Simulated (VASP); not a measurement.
# Tb (Fm-3m) in VASP: further runs

One crystal, Tb, is run at these levels: PBE; tasks: single point.

All numbers are computed with VASP 6.6.1; they aren't measurements. Logs are shortened: lines on timing, memory, paths and dates and some standing lists are left out, and cuts for length are marked.

## 1. Starting point

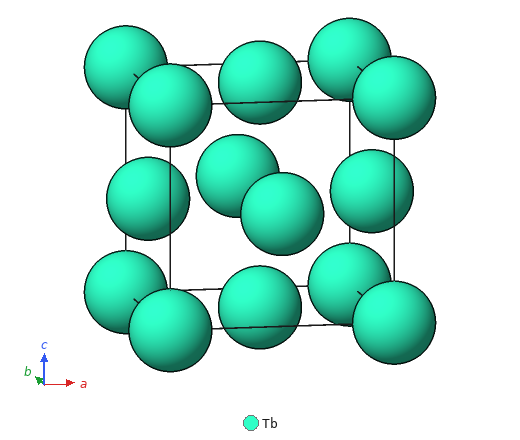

The structure, seen slightly off an axis (terbium teal).

This isn't the form of Tb at room conditions, which is hcp.

## 2. Single point, PBE, collinear spin, ferromagnetic start

INCAR reads:

```
SYSTEM = Tb
PREC = Accurate
ENCUT = 520
EDIFF = 1E-7
ISMEAR = 0
SIGMA = 0.02
LREAL = .False.
LASPH = .True.
NELM = 150
ALGO = Normal
ISIF = 2
LWAVE = .False.
LCHARG = .True.
ISPIN = 2
MAGMOM = 6
LORBIT = 11
LMAXMIX = 6
GGA = PE
LELF = .True.
LVHAR = .True.
```

KPOINTS reads:

```
Automatic mesh
0
Gamma
  9 9 9
  0 0 0
```

POSCAR reads:

```
Tb
1.0
    0.0000000000      2.5199650902      2.5199650902
    2.5199650902      0.0000000000      2.5199650902
    2.5199650902      2.5199650902      0.0000000000
Tb
1
Cartesian
    0.0000000000      0.0000000000      0.0000000000
```

Potentials or basis: VASP PAW PBE potentials, release 64 (Tb_3), 4f in core.

On the command line:

```sh
$ cat potpaw_PBE.64/Tb_3/POTCAR > POTCAR
$ mpirun -np 1 vasp_std > vasp.out
```

OUTCAR:

```text
SYSTEM = Tb
   PREC = Accurate
   ENCUT = 520
   EDIFF = 1E-7
   ISMEAR = 0
   LREAL = .False.
   LASPH = .True.
   NELM = 150
   ISIF = 2
   ISPIN = 2
   LORBIT = 11
   GGA = PE

 ion  position               nearest neighbor table
   1  0.000  0.000  0.000-

  LATTYP: Found a face centered cubic cell.
 ALAT       =     5.0399301804

  Lattice vectors:

 A1 = (   0.0000000000,   2.5199650902,   2.5199650902)
 A2 = (   2.5199650902,   0.0000000000,   2.5199650902)
 A3 = (   2.5199650902,   2.5199650902,   0.0000000000)

Analysis of symmetry for initial positions (statically):
=====================================================================
 Subroutine PRICEL returns:
 Original cell was already a primitive cell.

 Routine SETGRP: Setting up the symmetry group for a
 face centered cubic supercell.

 Subroutine GETGRP returns: Found 48 space group operations
 (whereof 48 operations were pure point group operations)
 out of a pool of 48 trial point group operations.

The static configuration has the point symmetry O_h .

Analysis of symmetry for dynamics (positions and initial velocities):
=====================================================================
 Subroutine PRICEL returns:
 Original cell was already a primitive cell.

 Routine SETGRP: Setting up the symmetry group for a
 face centered cubic supercell.

 Subroutine GETGRP returns: Found 48 space group operations
 (whereof 48 operations were pure point group operations)
 out of a pool of 48 trial point group operations.

The dynamic configuration has the point symmetry O_h .

Analysis of structural, dynamic, and magnetic symmetry:
=====================================================================
 Subroutine PRICEL returns:
 Original cell was already a primitive cell.

 Routine SETGRP: Setting up the symmetry group for a
 face centered cubic supercell.

 Subroutine GETGRP returns: Found 48 space group operations
 (whereof 48 operations were pure point group operations)
 out of a pool of 48 trial point group operations.

The overall configuration has the point symmetry O_h .

 Subroutine INISYM returns: Found 48 space group operations
 (whereof 48 operations are pure point group operations),
 and found     1 'primitive' translations

----------------------------------------------------------------------------------------

                                     Primitive cell

  volume of cell :      32.0047

  direct lattice vectors                    reciprocal lattice vectors
     0.000000000  2.519965090  2.519965090    -0.198415447  0.198415447  0.198415447
     2.519965090  0.000000000  2.519965090     0.198415447 -0.198415447  0.198415447
     2.519965090  2.519965090  0.000000000     0.198415447  0.198415447 -0.198415447

  length of vectors
     3.563768807  3.563768807  3.563768807     0.343665635  0.343665635  0.343665635

  position of ions in fractional coordinates (direct lattice)
     0.000000000  0.000000000  0.000000000

  ion indices of the primitive-cell ions
   primitive index   ion index
                 1           1

----------------------------------------------------------------------------------------

 KPOINTS: Automatic mesh

Automatic generation of k-mesh.
 Grid dimensions read from file:
 generate k-points for:    9    9    9

 Generating k-lattice:

  Cartesian coordinates                     Fractional coordinates (reciprocal lattice)
    -0.022046161  0.022046161  0.022046161     0.111111111  0.000000000  0.000000000
     0.022046161 -0.022046161  0.022046161     0.000000000  0.111111111  0.000000000
     0.022046161  0.022046161 -0.022046161     0.000000000  0.000000000  0.111111111

  Length of vectors
     0.038185071  0.038185071  0.038185071

  Shift w.r.t. Gamma in fractional coordinates (k-lattice)
     0.000000000  0.000000000  0.000000000

 Subroutine IBZKPT returns following result:
 ===========================================

 Found     35 irreducible k-points:

 Following reciprocal coordinates:
            Coordinates               Weight
  0.000000  0.000000  0.000000      1.000000
  0.111111  0.000000  0.000000      8.000000
  0.222222  0.000000  0.000000      8.000000
  0.333333  0.000000  0.000000      8.000000
  0.444444  0.000000  0.000000      8.000000
  0.111111  0.111111  0.000000      6.000000
[... 16 lines left out ...]
 -0.333333  0.333333  0.000000     12.000000
  0.444444  0.444444  0.000000      6.000000
 [... further k-points ...]
   k-points           NKPTS =     35   k-points in BZ     NKDIM =     35   number of bands    NBANDS=     11
   number of dos      NEDOS =    301   number of ions     NIONS =      1
   total plane-waves  NPLWV =  21952
   dimension x,y,z NGX =    28 NGY =   28 NGZ =   28
   dimension x,y,z NGXF=    56 NGYF=   56 NGZF=   56
   ions per type =               1
   NGX,Y,Z   is equivalent  to a cutoff of  13.06, 13.06, 13.06 a.u.
   NGXF,Y,Z  is equivalent  to a cutoff of  26.12, 26.12, 26.12 a.u.
 SYSTEM =  Tb
[... 95 lines left out ...]
     11      14.1541      0.00000

 k-point     3 :       0.2222    0.0000    0.0000
  band No.  band energies     occupation
      1     -19.2679      1.00000
      2     -18.9938      1.00000
      3     -18.9938      1.00000
      4      -0.5066      1.00000
      5       4.0949      0.00000
      6       5.3716      0.00000
      7       5.3716      0.00000
      8       7.2064      0.00000
      9       7.2064      0.00000
     10      12.7728      0.00000
     11      14.1541      0.00000
[... 267 lines left out ...]
 k-point    23 :      -0.3333    0.3333    0.0000
  band No.  band energies     occupation
      1     -19.4460      1.00000
      2     -19.4398      1.00000
      3     -19.1242      1.00000
      4       2.5012      1.00000
      5       2.8226      1.00000
      6       4.1004      0.00000
      7       6.5557      0.00000
      8       8.2503      0.00000
      9       9.1515      0.00000
     10      13.0843      0.00000
     11      13.4209      0.00000

 k-point    24 :       0.4444    0.4444    0.0000
  band No.  band energies     occupation
      1     -19.6163      1.00000
      2     -19.2064      1.00000
      3     -19.2064      1.00000
      4       1.2403      1.00000
      5       2.2069      1.00000
      6       5.6551      0.00000
      7       9.0870      0.00000
      8       9.1607      0.00000
      9       9.1607      0.00000
     10      12.2356      0.00000
     11      12.2356      0.00000

 [... further k-points ...]

 spin component 2

 k-point     1 :       0.0000    0.0000    0.0000
  band No.  band energies     occupation
      1     -18.9299      1.00000
      2     -18.9299      1.00000
      3     -18.9299      1.00000
      4      -1.6417      1.00000
      5       5.1086      0.00000
      6       5.1086      0.00000
      7       5.1086      0.00000
      8       7.4277      0.00000
      9       7.4277      0.00000
     10      12.3995      0.00000
     11      14.1748      0.00000

 k-point     2 :       0.1111    0.0000    0.0000
  band No.  band energies     occupation
      1     -19.0204      1.00000
      2     -18.9412      1.00000
      3     -18.9412      1.00000
      4      -1.3016      1.00000
      5       4.7599      0.00000
      6       5.2624      0.00000
      7       5.2624      0.00000
      8       7.2558      0.00000
      9       7.2558      0.00000
     10      13.1369      0.00000
     11      14.1748      0.00000

 k-point     3 :       0.2222    0.0000    0.0000
  band No.  band energies     occupation
      1     -19.2423      1.00000
      2     -18.9697      1.00000
      3     -18.9697      1.00000
      4      -0.4134      1.00000
      5       4.1528      0.00000
      6       5.4222      0.00000
      7       5.4222      0.00000
      8       7.2582      0.00000
      9       7.2582      0.00000
     10      12.8980      0.00000
     11      14.1748      0.00000
[... 267 lines left out ...]
 k-point    23 :      -0.3333    0.3333    0.0000
  band No.  band energies     occupation
      1     -19.4197      1.00000
      2     -19.4139      1.00000
      3     -19.0997      1.00000
      4       2.5739      1.00000
      5       2.9180      1.00000
      6       4.1629      0.00000
      7       6.6217      0.00000
      8       8.2860      0.00000
      9       9.2174      0.00000
     10      13.1356      0.00000
     11      13.4879      0.00000

 k-point    24 :       0.4444    0.4444    0.0000
  band No.  band energies     occupation
      1     -19.5896      1.00000
      2     -19.1815      1.00000
      3     -19.1815      1.00000
      4       1.3431      1.00000
      5       2.2613      1.00000
      6       5.7342      0.00000
      7       9.1316      0.00000
      8       9.1998      0.00000
      9       9.1998      0.00000
     10      12.3216      0.00000
     11      12.3216      0.00000

 [... further k-points ...]

------------------------ aborting loop because EDIFF is reached ----------------------------------------

  FORCE on cell =-STRESS in cart. coord.  units (eV):
  Direction    XX          YY          ZZ          XY          YZ          ZX
  --------------------------------------------------------------------------------------
  -------------------------------------------------------------------------------------
  Total       -0.0040343     -0.0040343     -0.0040343      0.0000000      0.0000000     -0.0000000
  in kB       -0.2019585     -0.2019585     -0.2019585      0.0000000      0.0000000     -0.0000000
  external PRESSURE =      -0.2019585 kB  Pullay stress =       0.0000000 kB

 VOLUME and BASIS-vectors are now :
 -----------------------------------------------------------------------------
  energy-cutoff  :      520.00
  volume of cell :       32.00
      direct lattice vectors                 reciprocal lattice vectors
     0.000000000  2.519965090  2.519965090    -0.198415447  0.198415447  0.198415447
     2.519965090  0.000000000  2.519965090     0.198415447 -0.198415447  0.198415447
     2.519965090  2.519965090  0.000000000     0.198415447  0.198415447 -0.198415447

 POSITION                                       TOTAL-FORCE (eV/Angst)
 -----------------------------------------------------------------------------------
      0.00000      0.00000      0.00000         0.000000      0.000000      0.000000
 -----------------------------------------------------------------------------------
    total drift:                               -0.000000     -0.000000     -0.000000

  FREE ENERGIE OF THE ION-ELECTRON SYSTEM (eV)
  ---------------------------------------------------
  free  energy   TOTEN  =        -4.5493623151 eV

  energy  without entropy=       -4.5489562487  energy(sigma->0) =       -4.54915928

 total charge

# of ion       s       p       d       tot
------------------------------------------
    1        0.399   6.286   1.131   7.816

 magnetization (x)

# of ion       s       p       d       tot
------------------------------------------
    1       -0.000   0.023   0.047   0.070
```

Wall time 42 s (1 thread of Intel Xeon Platinum 8488C (Sapphire Rapids), shared host); peak memory 0.18 GiB.

What came out:

* Free energy: -4.5494 eV
* Pressure: 0.0 GPa
* Band gap on the k mesh: none (metal or under the smearing width)
* Net moment: 0.11 μB per cell
* Site moments: Tb +0.07 μB
* Valence electrons inside the program's atomic spheres: Tb 7.82

Axes a, b and c in the maps are those of the conventional cell.

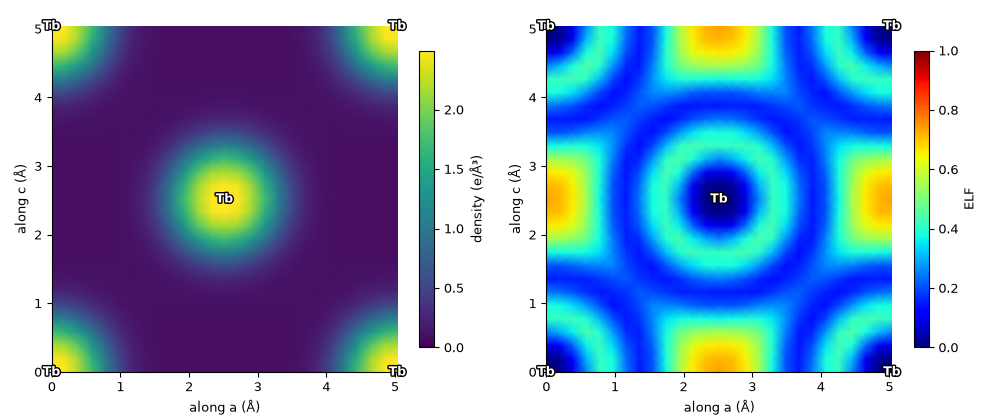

Density (left) and ELF (right) in the ac plane at y = 0.000 (fractional), which holds Tb. Only atoms in the plane are labelled. Both are smooth PAW fields of the valence electrons: close to the nuclei they are not physical.

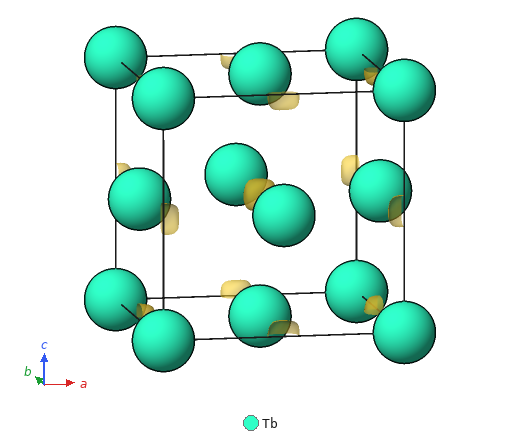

Surface of ELF = 0.68, just under the lower of the main maxima, in one cell; it is cut at the cell's faces.

The highest ELF values outside the cores: 0.74 between the atoms, 2.5 Å from Tb.

Caveat: the magnetic or orbital state may not be the lowest; spin-orbit coupling is left out, which moves the levels of the heavy elements; the 4f electrons are frozen in the core as for a trivalent ion, so they carry no moment and show no levels.

## 3. Single point, PBE, collinear spin, ferromagnetic start

run.py reads:

```python
from ase.calculators.vasp import Vasp
from ase.dft.bandgap import bandgap
from ase.io import read

atoms = read('Tb.cif', primitive_cell=True, subtrans_included=False)
atoms.set_initial_magnetic_moments([6.0])
calc = Vasp(
    directory='calc',
    xc='pbe',
    pp='PBE',
    setups='materialsproject',
    prec='Accurate',
    encut=520,
    ediff=1e-06,
    ismear=0,
    sigma=0.02,
    lreal=False,
    lasph=True,
    nelm=100,
    algo='Normal',
    isif=2,
    lwave=False,
    lcharg=False,
    ispin=2,
    lorbit=11,
    lmaxmix=6,
    kpts=[9, 9, 9],
    gamma=True,
)
atoms.calc = calc

print('energy (eV):', atoms.get_potential_energy())
print('free energy (eV):', atoms.get_potential_energy(force_consistent=True))
print('forces (eV/A):')
print(atoms.get_forces())
print('stress (eV/A^3, Voigt):', atoms.get_stress())
print('Fermi level (eV):', calc.get_fermi_level())
print('moment (muB):', atoms.get_magnetic_moment())
print('site moments (muB):', atoms.get_magnetic_moments())
gap, top, bottom = bandgap(calc)
print('band gap (eV):', gap, 'from (spin, k, band)', top, 'to', bottom)
```

Tb.cif reads:

```cif
data_Tb
_cell_length_a 5.03993018
_cell_length_b 5.03993018
_cell_length_c 5.03993018
_cell_angle_alpha 90.00000000
_cell_angle_beta 90.00000000
_cell_angle_gamma 90.00000000
_space_group_name_H-M_alt 'Fm-3m'
_space_group_name_Hall '-F 4 2 3'
_space_group_IT_number 225
loop_
_space_group_symop_operation_xyz
'x,y,z'
'-x,-y,-z'
'-y,x,z'
'y,-x,-z'
'-x,-y,z'
'x,y,-z'
'y,-x,z'
'-y,x,-z'
'x,-y,-z'
'-x,y,z'
'-y,-x,-z'
'y,x,z'
'-x,y,-z'
'x,-y,z'
'y,x,-z'
'-y,-x,z'
'z,x,y'
'-z,-x,-y'
'z,-y,x'
'-z,y,-x'
'z,-x,-y'
'-z,x,y'
'z,y,-x'
'-z,-y,x'
'-z,x,-y'
'z,-x,y'
'-z,-y,-x'
'z,y,x'
'-z,-x,y'
'z,x,-y'
'-z,y,x'
'z,-y,-x'
'y,z,x'
'-y,-z,-x'
'x,z,-y'
'-x,-z,y'
'-y,z,-x'
'y,-z,x'
'-x,z,y'
'x,-z,-y'
'-y,-z,x'
'y,z,-x'
'-x,-z,-y'
'x,z,y'
'y,-z,-x'
'-y,z,x'
'x,-z,y'
'-x,z,-y'
'x,y+1/2,z+1/2'
'-x,-y+1/2,-z+1/2'
'-y,x+1/2,z+1/2'
[... 62 lines left out ...]
'-z+1/2,-x,-y+1/2'
'z+1/2,-y,x+1/2'
'-z+1/2,y,-x+1/2'
'z+1/2,-x,-y+1/2'
'-z+1/2,x,y+1/2'
'z+1/2,y,-x+1/2'
'-z+1/2,-y,x+1/2'
'-z+1/2,x,-y+1/2'
'z+1/2,-x,y+1/2'
'-z+1/2,-y,-x+1/2'
'z+1/2,y,x+1/2'
'-z+1/2,-x,y+1/2'
'z+1/2,x,-y+1/2'
'-z+1/2,y,x+1/2'
'z+1/2,-y,-x+1/2'
'y+1/2,z,x+1/2'
'-y+1/2,-z,-x+1/2'
'x+1/2,z,-y+1/2'
'-x+1/2,-z,y+1/2'
'-y+1/2,z,-x+1/2'
'y+1/2,-z,x+1/2'
'-x+1/2,z,y+1/2'
'x+1/2,-z,-y+1/2'
'-y+1/2,-z,x+1/2'
'y+1/2,z,-x+1/2'
'-x+1/2,-z,-y+1/2'
'x+1/2,z,y+1/2'
'y+1/2,-z,-x+1/2'
'-y+1/2,z,x+1/2'
'x+1/2,-z,y+1/2'
'-x+1/2,z,-y+1/2'
'x+1/2,y+1/2,z'
'-x+1/2,-y+1/2,-z'
'-y+1/2,x+1/2,z'
'y+1/2,-x+1/2,-z'
'-x+1/2,-y+1/2,z'
'x+1/2,y+1/2,-z'
'y+1/2,-x+1/2,z'
'-y+1/2,x+1/2,-z'
'x+1/2,-y+1/2,-z'
'-x+1/2,y+1/2,z'
'-y+1/2,-x+1/2,-z'
'y+1/2,x+1/2,z'
'-x+1/2,y+1/2,-z'
'x+1/2,-y+1/2,z'
'y+1/2,x+1/2,-z'
'-y+1/2,-x+1/2,z'
'z+1/2,x+1/2,y'
'-z+1/2,-x+1/2,-y'
'z+1/2,-y+1/2,x'
'-z+1/2,y+1/2,-x'
'z+1/2,-x+1/2,-y'
'-z+1/2,x+1/2,y'
'z+1/2,y+1/2,-x'
'-z+1/2,-y+1/2,x'
'-z+1/2,x+1/2,-y'
'z+1/2,-x+1/2,y'
'-z+1/2,-y+1/2,-x'
'z+1/2,y+1/2,x'
'-z+1/2,-x+1/2,y'
'z+1/2,x+1/2,-y'
'-z+1/2,y+1/2,x'
'z+1/2,-y+1/2,-x'
'y+1/2,z+1/2,x'
'-y+1/2,-z+1/2,-x'
'x+1/2,z+1/2,-y'
'-x+1/2,-z+1/2,y'
'-y+1/2,z+1/2,-x'
'y+1/2,-z+1/2,x'
'-x+1/2,z+1/2,y'
'x+1/2,-z+1/2,-y'
'-y+1/2,-z+1/2,x'
'y+1/2,z+1/2,-x'
'-x+1/2,-z+1/2,-y'
'x+1/2,z+1/2,y'
'y+1/2,-z+1/2,-x'
'-y+1/2,z+1/2,x'
'x+1/2,-z+1/2,y'
'-x+1/2,z+1/2,-y'
loop_
_atom_site_label
_atom_site_type_symbol
_atom_site_symmetry_multiplicity
_atom_site_Wyckoff_symbol
_atom_site_fract_x
_atom_site_fract_y
_atom_site_fract_z
_atom_site_occupancy
Tb1 Tb 4 a 0.0000000000 0.0000000000 0.0000000000 1
```

Potentials or basis: VASP PAW PBE potentials, release 64 (Tb_3), 4f in core.

On the command line:

```sh
$ python run.py
```

Run time: 42 s. Hardware: 1 thread of Intel Xeon Platinum 8488C (Sapphire Rapids), shared host; peak memory 0.18 GiB.

The run converged. Its results:

```
Free energy                                           : -4.5494 eV
Pressure                                              : 0.0 GPa
Band gap on the k mesh                                : none (metal or under the smearing width)
Net moment                                            : 0.11 μB per cell
Site moments                                          : Tb +0.07 μB
Valence electrons inside the program's atomic spheres : Tb 7.82
```

Levels at points of the mesh, in eV from the Fermi level:
Spin up:
```csv
k point,band 2,band 3,band 4,band 5,band 6,band 7
"(0.00, 0.00, 0.00)",-22.31,-22.31,-5.09,1.71,1.71,1.71
```
Spin down:
```csv
k point,band 2,band 3,band 4,band 5,band 6,band 7
"(0.00, 0.00, 0.00)",-22.29,-22.29,-5.00,1.75,1.75,1.75
```

Caveat: the magnetic or orbital state may not be the lowest; spin-orbit coupling is left out, which moves the levels of the heavy elements; the 4f electrons are frozen in the core as for a trivalent ion, so they carry no moment and show no levels. The state reached can hang on the start; a lower one may exist.
